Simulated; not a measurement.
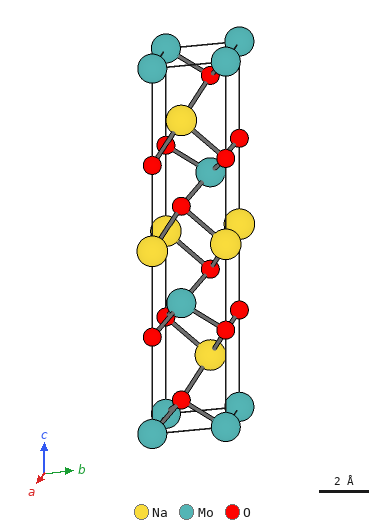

A ball-and-stick picture of a crystal structure, seen slightly off an axis. The parallelepiped is the conventional unit cell.

Counted as bonded: Mo–O up to 2.71 Å, Na–O up to 3.02 Å (cut-off distances).

> Determine the stoichiometry.

NaMoO₂. The cell holds 3 Na, 3 Mo, 6 O, counting shared atoms by their share.

> What are the crystal system and the lattice centring?

Rhombohedral (trigonal R) lattice; the crystal system is trigonal.

> What space-group symmetry does the structure have?

R-3m (No. 166), with Na on 3b, Mo on 3a and O on 6c.

> Which known structure type is this?

Α-NaFeO₂ type.

> Does the bonding give isolated units, chains, sheets or a framework?

With all bonds counted the structure is a three-dimensional framework. Leaving out the bonds to Na, what remains is MoO2 layers parallel to (001).

The initial geometry was a structure listed in the Materials Project. Earlier steps of the study, as a rule a relaxation of our own, may have changed the cell and positions, so they can lie some per cent off the listed ones. It was the input of a calculation with the program.

Run time: the run behind this (4 atoms in its input) needed 30 s (wall time) on 2 threads of Intel Xeon Platinum 8488C (Sapphire Rapids), with a peak memory of 0.62 GiB. The command was `dft run input.yaml --threads 2 --pin off --max-ram 6144MiB --backend cpu --events-out ev --progress --plain --runs-dir out`. The host was shared with other jobs. The program was a development build.
